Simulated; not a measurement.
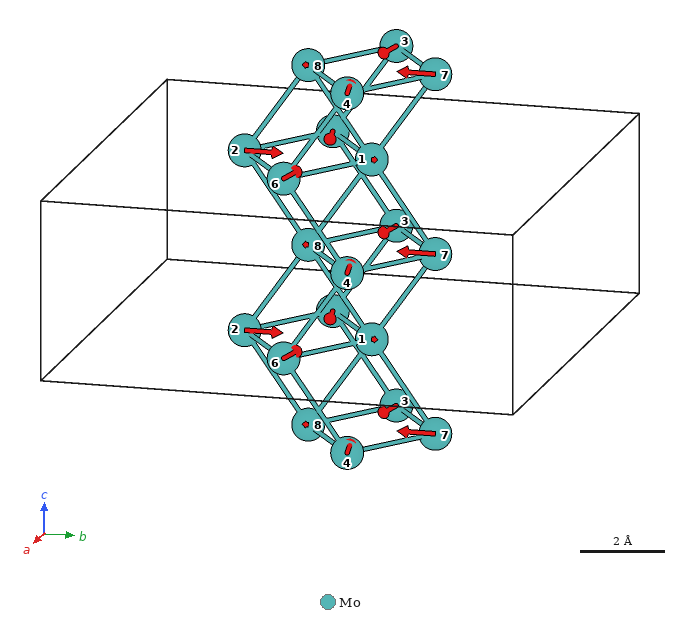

This is a relaxation of a wire of composition Mo. The starting structure is drawn; red arrows show the displacements (the part carried along by the change of the cell is left out), magnified 5 times.

The picture is a ball-and-stick view of the cell of the calculation, with the vacuum cut short, seen slightly off an axis.

Case: wire along [1 1 0], 8 atoms a period.

All numbers below come from DFT PBE, scalar-relativistic, plane waves, PAW.

Input
```yaml
crystal:
  lattice:
    - [13.5, 0.0, 0.0]
    - [0.0, 14.0, 0.0]
    - [0.0, 0.0, 4.4695390374]
  atoms:
    - { symbol: Mo, position: [0.5, 0.5564364529, 0.0] }
    - { symbol: Mo, position: [0.5, 0.3306906413, 0.0] }
    - { symbol: Mo, position: [0.3344615171, 0.5564364529, 0.5] }
    - { symbol: Mo, position: [0.6655384829, 0.5564364529, 0.5] }
    - { symbol: Mo, position: [0.3344615171, 0.4435635471, 0.0] }
    - { symbol: Mo, position: [0.6655384829, 0.4435635471, 0.0] }
    - { symbol: Mo, position: [0.5, 0.6693093587, 0.5] }
    - { symbol: Mo, position: [0.5, 0.4435635471, 0.5] }
basis:
  ecutwfc: 420
kpoints:
  mp_grid: { grid: [1, 1, 8] }
hamiltonian:
  xc: pbe
scf:
  occupations: { method: gaussian, width: 0.05 }
output:
  forces: true
  stress: true
  eigenvalues: true
  populations: true
  write_density: true
  write_potential: true
  elf: true
  volumetric_format: npy
relax:
  adjacent_minimum: "off"
  f_tol: 0.02
  max_steps: 45
  cell: { fix: [a, b, alpha, beta, gamma], stress_tol: 0.03 }
```

Run as
```bash
dft run input.yaml --threads 4 --pin off --max-ram 9216MiB --backend cpu --events-out ev --progress --plain --runs-dir out
```

### What did the optimiser do to the structure, and how much energy did it gain?

Over 6 accepted moves (8 points after the start) the energy falls by 3.230 eV per cell of the calculation. The largest force component goes from 3.9 to 0.0053 eV/Å. The line search rejected the trial step at point 2 of the run, counted from 0. The SCF was repeated once at an unchanged geometry on a basis and grid sized afresh for the cell, which shifted the energy by 2.1 meV per cell of the calculation at most. The largest moves relative to the structure's centre, 0.20 Å, are those of Mo3, Mo4, Mo5 and Mo6. Along the periodic axis the drawn cell goes c 4.470 → 4.200 Å (−6.0 %). Among the contacts that change: Mo2–Mo5 2.737 → 2.485 Å, Mo1–Mo7 2.737 → 2.498 Å, Mo1–Mo3 3.160 → 2.928 Å, Mo1–Mo2 3.160 → 2.998 Å. Bond angles that change, for instance: Mo8–Mo1–Mo8 109.5° → 103.8°, Mo7–Mo1–Mo8 180.0° → 174.7°, Mo5–Mo1–Mo6 109.5° → 104.5°. Cost: 55 s on 4 threads of Arm Neoverse V2 (shared host), peak memory 1.6 GiB.

Limits of the set-up: the k-point mesh may be coarse for a cell with partly filled bands.
